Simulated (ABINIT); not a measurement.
# HgSe: phonon calculation (part 1 of 2)

The run: phonon calculation of HgSe (2 atoms in the cell). Method and program: Kohn-Sham DFT of a periodic cell, PBE, JTH PAW PBE v2.0, no spin polarisation (ABINIT 10.8.3).

The structure derives from a Materials Project entry.

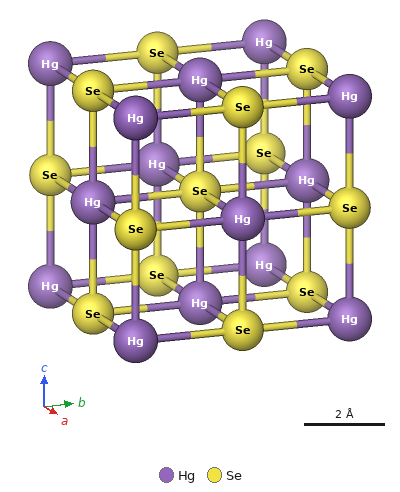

The input geometry (ball-and-stick view of the cell 4 times as large as that of the calculation, set on its symmetry axes, seen slightly off an axis).

**The input**
```
ndtset 2

pp_dirpath "./"
pseudos "Hg.GGA_PBE-JTH.xml, Se.GGA_PBE-JTH.xml"

acell 3*1.0
rprim
     0.0000000000     5.4723214461     5.4723214461
     5.4723214461     0.0000000000     5.4723214461
     5.4723214461     5.4723214461     0.0000000000
ntypat 2
znucl 80 34
natom 2
typat 1 2
chkprim 0
chksymtnons 0
tolsym 1.0e-6
xred
            0.0            0.0            0.0
            1/2            1/2            1/2

ecut 19.0
pawecutdg 38.0
pawxcdev 0
ecutsm 0.5

ngkpt 6 6 6
nshiftk 4
shiftk
     0.5000000000     0.5000000000     0.5000000000
     0.5000000000     0.0000000000     0.0000000000
     0.0000000000     0.5000000000     0.0000000000
     0.0000000000     0.0000000000     0.5000000000

ixc 11

nband 17
occopt 3
tsmear 0.1 eV

nstep 80

prteig 0
prtebands 0
prtwf 0
prtden 0
prtpot 0

kptopt1 1
tolvrs1 1.0e-11
prtwf1 1
tolwfr1 1.0e-14
nbdbuf1 4
nline1 6

rfphon2 1
rfatpol2 1 2
rfdir2 1 1 1
getwfk2 1
kptopt2 2
nqpt2 1
qpt2 0.0 0.0 0.0
tolvrs2 1.0e-8
```

**File mrgddb.in**
```
merged_DDB
HgSe
2
runo_DS1_DDB
runo_DS2_DDB
```

**File anaddb.abi**
```
ddb_filepath "merged_DDB"
output_file "anaddb.abo"
outdata_prefix "ana"
asr 1
chneut 0
dipdip 0
dieflag 0
enunit 0
eivec 1
nph1l 1
qph1l 0.0 0.0 0.0 1.0
```

Hardware: 1 thread of Intel Xeon (Sapphire Rapids), 64 GiB of memory available, shared host.

Run as:
```bash
abinit run.abi > log 2>&1
mrgddb < mrgddb.in > mrgddb.log 2>&1
anaddb anaddb.abi > anaddb.log 2>&1
```

**Output**
```
.Version 10.8.3 of ABINIT
 DATASET    1 : space group Fm -3 m (#225); Bravais cF (face-center cubic)
================================================================================
 Values of the parameters that define the memory need for DATASET  1.
     intxc =       0    ionmov =       0      iscf =      17    lmnmax =      18
     lnmax =       6     mgfft =      32  mpssoang =       3    mqgrid =    3001
     natom =       2  nloc_mem =       2    nspden =       1   nspinor =       1
    nsppol =       1      nsym =      48    n1xccc =       1    ntypat =       2
    occopt =       3   xclevel =       2
       mpw =        1314          nfft =       32768          nkpt =          28
 PAW method is used; the additional fine FFT grid is defined by:
   mgfftf=        45    nfftf =     91125
================================================================================
================================================================================

 DATASET    2 : space group Fm -3 m (#225); Bravais cF (face-center cubic)
================================================================================
 Values of the parameters that define the memory need for DATASET  2 (RF).
     intxc =       0      iscf =       7    lmnmax =      18     lnmax =       6
     mgfft =      32  mpssoang =       3    mqgrid =    3001     natom =       2
  nloc_mem =       2    nspden =       1   nspinor =       1    nsppol =       1
      nsym =      48    n1xccc =       1    ntypat =       2    occopt =       3
   xclevel =       2
      nfft =       32768          nkpt =         432
================================================================================
================================================================================

--------------------------------------------------------------------------------
------------- Echo of variables that govern the present computation ------------
--------------------------------------------------------------------------------
 -outvars: echo values of preprocessed input variables --------
            acell      1.0000000000E+00  1.0000000000E+00  1.0000000000E+00 Bohr
              amu      2.00590000E+02  7.89600000E+01
          chkprim           0
      chksymtnons           0
             ecut      1.90000000E+01 Hartree
           ecutsm      5.00000000E-01 Hartree
           getwfk1          0
           getwfk2          1
             iscf1         17
             iscf2          7
              ixc          11
           jdtset        1    2
                       outvar_i_n : Printing only first  50 k-points.
           kptopt1          1
           kptopt2          2
         kptrlatt        6   -6    6     -6    6    6     -6   -6    6
          kptrlen      6.56678574E+01
            natom           2
            nband1         17
            nband2         17
           nbdbuf1          4
           nbdbuf2          2
           ndtset           2
            ngfft          32      32      32
          ngfftdg          45      45      45
             nkpt1         28
             nkpt2        432
            nline1          6
            nline2          4
             nqpt1          0
             nqpt2          1
            nstep          80
             nsym          48
           ntypat           2
                       prtocc : prtvol=0, do not print more k-points.
           occopt           3
        optdriver1          0
        optdriver2          1
        pawecutdg      3.80000000E+01 Hartree
         pawxcdev           0
           prtden           0
        prtebands           0
           prteig           0
            prtwf1          1
            prtwf2          0
           rfphon1          0
           rfphon2          1
            rprim      0.0000000000E+00  5.4723214461E+00  5.4723214461E+00
                       5.4723214461E+00  0.0000000000E+00  5.4723214461E+00
                       5.4723214461E+00  5.4723214461E+00  0.0000000000E+00
           shiftk      5.00000000E-01  5.00000000E-01  5.00000000E-01
          spgroup         225
           tolsym      1.00000000E-06
           tolvrs1     1.00000000E-11
           tolvrs2     1.00000000E-08
           tolwfr1     1.00000000E-14
           tolwfr2     0.00000000E+00
           tsmear      3.67493222E-03 Hartree
            typat      1  2
           useylm           1
                       outvars : Printing only first  50 k-points.
           xangst      0.0000000000E+00  0.0000000000E+00  0.0000000000E+00
                       2.8958277980E+00  2.8958277980E+00  2.8958277980E+00
            xcart      0.0000000000E+00  0.0000000000E+00  0.0000000000E+00
                       5.4723214461E+00  5.4723214461E+00  5.4723214461E+00
             xred      0.0000000000E+00  0.0000000000E+00  0.0000000000E+00
                       5.0000000000E-01  5.0000000000E-01  5.0000000000E-01
            znucl       80.00000   34.00000

================================================================================

 chkinp: Checking input parameters for consistency, jdtset=   1.

 chkinp: Checking input parameters for consistency, jdtset=   2.

================================================================================
== DATASET  1 ==================================================================

--- !DatasetInfo
iteration_state: {dtset: 1, }
dimensions: {natom: 2, nkpt: 28, mband: 17, nsppol: 1, nspinor: 1, nspden: 1, mpw: 1314, }
cutoff_energies: {ecut:  19.0, pawecutdg:  38.0, }
electrons: {nelect:   1.80000000E+01, charge:   0.00000000E+00, occopt:   3.00000000E+00, tsmear:   3.67493222E-03, }
meta: {optdriver: 0, ionmov: 0, optcell: 0, iscf: 17, paral_kgb: 0, }
...

 Exchange-correlation functional for the present dataset will be:
  GGA: Perdew-Burke-Ernzerhof functional - ixc=11
  J.P.Perdew, K.Burke, M.Ernzerhof, PRL 77, 3865 (1996)

 Real(R)+Recip(G) space primitive vectors, cartesian coordinates (Bohr,Bohr^-1):
 R(1)=  0.0000000  5.4723214  5.4723214  G(1)= -0.0913689  0.0913689  0.0913689
 R(2)=  5.4723214  0.0000000  5.4723214  G(2)=  0.0913689 -0.0913689  0.0913689
 R(3)=  5.4723214  5.4723214  0.0000000  G(3)=  0.0913689  0.0913689 -0.0913689
 Unit cell volume ucvol=  3.2775158E+02 bohr^3
 Angles (23,13,12)=  6.00000000E+01  6.00000000E+01  6.00000000E+01 degrees

 Coarse grid specifications (used for wave-functions):

 getcut: wavevector=  0.0000  0.0000  0.0000  ngfft=  32  32  32
         ecut(hartree)=     19.000   => boxcut(ratio)=   2.10728

 Fine grid specifications (used for densities):

 getcut: wavevector=  0.0000  0.0000  0.0000  ngfft=  45  45  45
         ecut(hartree)=     38.000   => boxcut(ratio)=   2.04885

--- Pseudopotential description ------------------------------------------------
- pspini: atom type   1  psp file is ./Hg.GGA_PBE-JTH.xml
 Pseudopotential format is: paw10
 basis_size (lnmax)=  6 (lmn_size= 18), orbitals=   0   0   1   1   2   2
 Spheres core radius: rc_sph= 2.40020299
 Shapefunction is SIN type: shapef(r)=[sin(pi*r/rshp)/(pi*r/rshp)]**2
 Radius for shape functions =  2.25617906
 Compensation charge density is not taken into account in XC energy/potential

- pspini: atom type   2  psp file is ./Se.GGA_PBE-JTH.xml
 Pseudopotential format is: paw10
 basis_size (lnmax)=  4 (lmn_size=  8), orbitals=   0   0   1   1
 Spheres core radius: rc_sph= 2.21132333
 Shapefunction is BESSEL type: shapef(r,l)=aa(1,l)*jl(q(1,l)*r)+aa(2,l)*jl(q(2,l)*r)
 Radius for shape functions =  2.00656599
 Compensation charge density is not taken into account in XC energy/potential

   1.33141047E+03                                ecore*ucvol(ha*bohr**3)
--------------------------------------------------------------------------------

================================================================================

--- !BeginCycle
iteration_state: {dtset: 1, }
solver: {iscf: 17, nstep: 80, nline: 6, wfoptalg: 10, }
tolerances: {tolwfr: 1.00E-14, tolvrs: 1.00E-11, }
...

     iter   Etot(hartree)      deltaE(h)  residm     nres2
 ETOT  1  -51.601808992835    -5.160E+01 3.040E-01 7.148E+00
 ETOT  2  -51.842828053738    -2.410E-01 7.451E-04 9.773E+00
 ETOT  3  -51.807546577491     3.528E-02 5.892E-04 2.992E+00
 ETOT  4  -51.800707441084     6.839E-03 5.145E-04 3.334E-02
 ETOT  5  -51.802794916577    -2.087E-03 3.021E-05 1.532E-01
 ETOT  6  -51.802634087475     1.608E-04 1.473E-05 2.231E-02
 ETOT  7  -51.802778890278    -1.448E-04 1.665E-05 4.626E-02
 ETOT  8  -51.802783995637    -5.105E-06 5.344E-06 1.959E-02
 ETOT  9  -51.802783918235     7.740E-08 5.119E-08 1.279E-02
 ETOT 10  -51.802760472942     2.345E-05 3.769E-06 4.294E-05
 ETOT 11  -51.802763443775    -2.971E-06 2.040E-07 1.975E-04
 ETOT 12  -51.802763424498     1.928E-08 9.107E-09 1.174E-04
 ETOT 13  -51.802763493540    -6.904E-08 3.956E-10 9.647E-05
 ETOT 14  -51.802763576603    -8.306E-08 9.496E-10 1.414E-04
 ETOT 15  -51.802763420666     1.559E-07 2.643E-09 6.949E-05
 ETOT 16  -51.802763366316     5.435E-08 5.630E-10 4.161E-05
 ETOT 17  -51.802763294163     7.215E-08 1.185E-08 1.924E-06
 ETOT 18  -51.802763304791    -1.063E-08 5.169E-10 1.726E-06
 ETOT 19  -51.802763305793    -1.001E-09 4.501E-12 1.081E-06
 ETOT 20  -51.802763303876     1.916E-09 1.091E-10 1.213E-07
 ETOT 21  -51.802763303826     5.063E-11 1.034E-11 1.500E-08
 ETOT 22  -51.802763303841    -1.565E-11 2.322E-13 2.778E-09
 ETOT 23  -51.802763303840     1.350E-12 4.228E-14 1.176E-09
 ETOT 24  -51.802763303838     1.975E-12 3.554E-13 3.544E-11
 ETOT 25  -51.802763303839    -9.521E-13 9.992E-15 1.576E-10
 ETOT 26  -51.802763303838     7.958E-13 2.743E-14 8.664E-12
 ETOT 27  -51.802763303839    -5.969E-13 9.725E-15 3.550E-12

 At SCF step   27  max residual=  9.72E-15 < tolwfr=  1.00E-14 AND nres2   =  3.55E-12 < tolvrs=  1.00E-11 =>converged.

 Cartesian components of stress tensor (hartree/bohr^3)
  sigma(1 1)= -1.16157260E-05  sigma(3 2)=  0.00000000E+00
  sigma(2 2)= -1.16157260E-05  sigma(3 1)=  0.00000000E+00
  sigma(3 3)= -1.16157260E-05  sigma(2 1)=  0.00000000E+00

--- !ResultsGS
iteration_state: {dtset: 1, }
comment   : Summary of ground state results
lattice_vectors:
- [  0.0000000,   5.4723214,   5.4723214, ]
- [  5.4723214,   0.0000000,   5.4723214, ]
- [  5.4723214,   5.4723214,   0.0000000, ]
lattice_lengths: [   7.73903,    7.73903,    7.73903, ]
lattice_angles: [ 60.000,  60.000,  60.000, ] # degrees, (23, 13, 12)
lattice_volume:   3.2775158E+02
convergence: {deltae: -5.969E-13, res2:  3.550E-12, residm:  9.725E-15, diffor: null, }
etotal    :  -5.18027633E+01
entropy   :   0.00000000E+00
fermie    :   8.02376243E-02
cartesian_stress_tensor: # hartree/bohr^3
- [ -1.16157260E-05,   0.00000000E+00,   0.00000000E+00, ]
- [  0.00000000E+00,  -1.16157260E-05,   0.00000000E+00, ]
- [  0.00000000E+00,   0.00000000E+00,  -1.16157260E-05, ]
pressure_GPa:   3.4175E-01
xred      :
- [  0.0000E+00,   0.0000E+00,   0.0000E+00, Hg]
- [  5.0000E-01,   5.0000E-01,   5.0000E-01, Se]
cartesian_forces: # hartree/bohr
- [ -0.00000000E+00,  -0.00000000E+00,  -0.00000000E+00, ]
- [ -0.00000000E+00,  -0.00000000E+00,  -0.00000000E+00, ]
force_length_stats: {min:   0.00000000E+00, max:   0.00000000E+00, mean:   0.00000000E+00, }
...

 Integrated electronic density in atomic spheres:
 ------------------------------------------------
 Atom  Sphere_radius  Integrated_density
    1        2.40020          9.87233344
    2        2.21132          3.85923538

================================================================================

 ----iterations are completed or convergence reached----

 Mean square residual over all n,k,spin=   37.623E-16; max=  97.246E-16
 reduced coordinates (array xred) for    2 atoms
       0.000000000000      0.000000000000      0.000000000000
       0.500000000000      0.500000000000      0.500000000000
 rms dE/dt=  0.0000E+00; max dE/dt=  0.0000E+00; dE/dt below (all hartree)
    1       0.000000000000      0.000000000000      0.000000000000
    2       0.000000000000      0.000000000000      0.000000000000

 cartesian coordinates (angstrom) at end:
    1      0.00000000000000     0.00000000000000     0.00000000000000
    2      2.89582779804731     2.89582779804731     2.89582779804731

 cartesian forces (hartree/bohr) at end:
    1     -0.00000000000000    -0.00000000000000    -0.00000000000000
    2     -0.00000000000000    -0.00000000000000    -0.00000000000000
 frms,max,avg= 0.0000000E+00 0.0000000E+00   0.000E+00  0.000E+00  0.000E+00 h/b

 cartesian forces (eV/Angstrom) at end:
    1     -0.00000000000000    -0.00000000000000    -0.00000000000000
    2     -0.00000000000000    -0.00000000000000    -0.00000000000000
 frms,max,avg= 0.0000000E+00 0.0000000E+00   0.000E+00  0.000E+00  0.000E+00 e/A
 length scales=  1.000000000000  1.000000000000  1.000000000000 bohr
              =  0.529177210544  0.529177210544  0.529177210544 angstroms
 Fermi (or HOMO) energy (hartree) =   0.08024   Average Vxc (hartree)=  -0.36609
 Eigenvalues (hartree) for nkpt=  28  k points:
 kpt#   1, nband= 17, wtk=  0.02778, kpt= -0.0833 -0.1667  0.0000 (reduced coord)
  -0.40308   -0.16034   -0.15510   -0.15434   -0.15165   -0.15083   -0.03245    0.04114
   0.04632    0.12183    0.32554    0.35867    0.37998    0.40679    0.46824    0.48128
   0.53481
      occupation numbers for kpt#   1
   2.00000    2.00000    2.00000    2.00000    2.00000    2.00000    2.00000    1.99995
   1.99980    0.00002    0.00000    0.00000    0.00000    0.00000    0.00000    0.00000
   0.00000
 prteigrs : prtvol=0 or 1, do not print more k-points.
```

Run time: the PBE phonon run behind this took 4.7 min on one thread of Intel Xeon Platinum 8488C (Sapphire Rapids). The machine was shared with other jobs.
